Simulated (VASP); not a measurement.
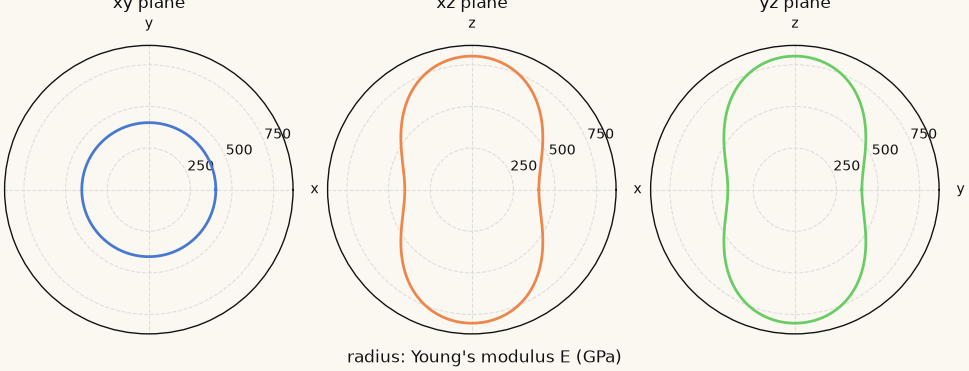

The plot gives the computed Young's modulus as a function of direction in the xy, xz and yz planes.

Calculation (VASP 6.6.1): plane-wave DFT, no spin polarisation; elastic constants in Voigt order on the axes of the given cell. Level: PBEsol.

**For which of these solids was it computed?**
A. SnO, P4/nmm (No. 129), 17.2 Å³/atom
B. TiAs, P6_3/mmc (No. 194), 17.1 Å³/atom
C. TaN, P6_3/mmc (No. 194), 10.6 Å³/atom

C, TaN: E along x, y, z: 403, 403, 802 GPa. The others give: SnO, E along x, y, z: 21.2, 21.2, 36.7 GPa; TiAs, E along x, y, z: 130, 130, 136 GPa.

Run times: 3 timed runs behind this (PBEsol elastic-constant) needed 10 to 13 min of wall time each, on one MPI rank of AMD EPYC 9R45 (Zen 5) or Intel Xeon 6975P-C (Granite Rapids). Shared hosts.
